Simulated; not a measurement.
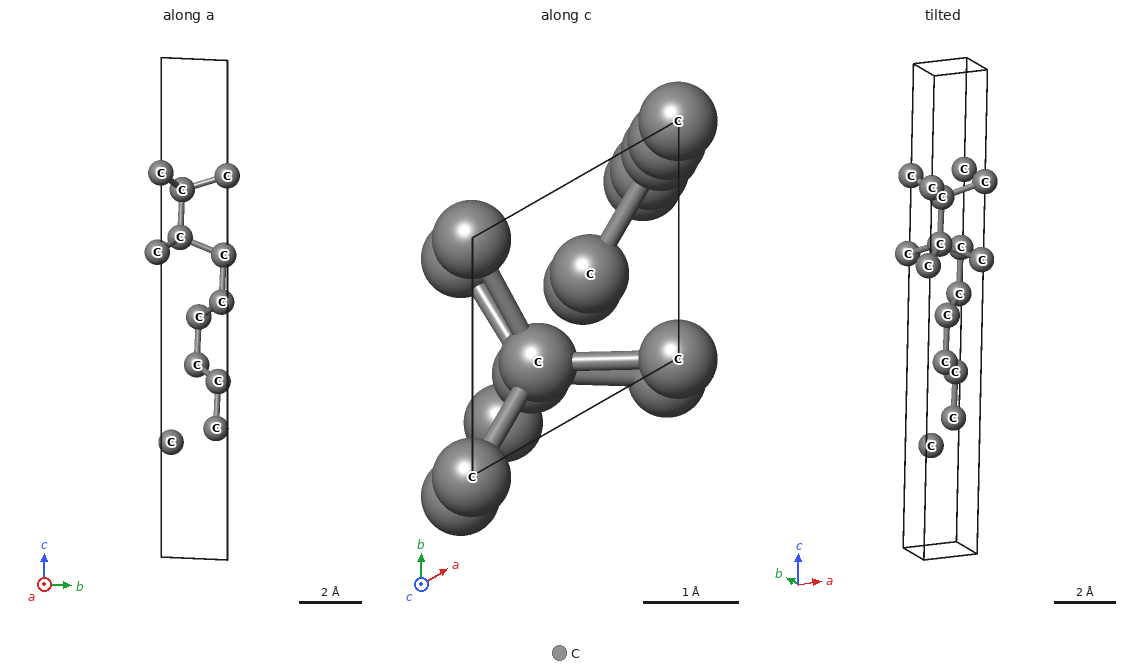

A ball-and-stick rendering, viewed along the a axis, along the c axis and slightly off an axis. The simulation cell is drawn as a box. Some neighbours outside the box are added. Cell: a = 2.511 Å, b = 2.511 Å, c = 16.400 Å, α = 94.39°, β = 94.39°, γ = 60.00°.

The element is carbon. The cell holds ten atoms. Numbers of contacts at bonding distance: C 3 to 4 (mean 3.8). The contacts within bonding distance build C layers parallel to (001).

The structure comes from an entry, possibly a prediction, of the Crystallography Open Database. The crystal was then opened or pressed together across a cut. It was run through an electronic-structure code as a DFT input.

At this level of theory the run's own cell isn't at rest (forces up to 5.0 eV/Å), so its distances can differ from those at equilibrium, the more so the softer the solid.

Timing: the r2SCAN single point behind this (10 atoms in its input) needed 31 s of wall time on 2 threads of Intel Xeon Platinum 8375C (Ice Lake), with a peak memory of 0.65 GiB. The host was shared, and the program was a development build.
